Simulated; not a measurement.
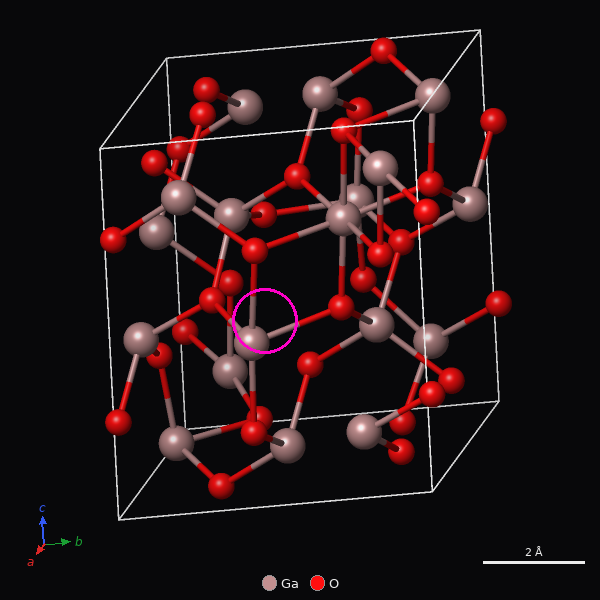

The figure gives a ball-and-stick picture of the atoms, viewed slightly off an axis. Lines trace the edges of the supercell. The host is Ga₂O₃, in a cell of 40 sites, and the cell carries a charge of -1. A ring marks the defect's site.

### Spot the defect.

A gallium vacancy. Around the empty site lie six O at about 1.9 to 2.3 Å.

The calculation used DFT PBEsol, scalar-relativistic, plane waves, PAW, with cutoff 420 eV, a 2×2×2 mesh of k-points, Gaussian smearing of 0.02 eV, collinear spins.

### Is the defect spin-polarised?

Yes, a net moment of 2.0 μB per cell in this solution.

The atoms were relaxed in the host's cell with the program, DFT PBEsol, scalar-relativistic, plane waves, PAW.

Cost: the PBEsol relaxation behind this (39 atoms in its input) took 4 min of wall time on 8 threads of Arm Neoverse V1, with a peak memory of 3.4 GiB. The machine was shared, so the time is rough. The program was a development build.
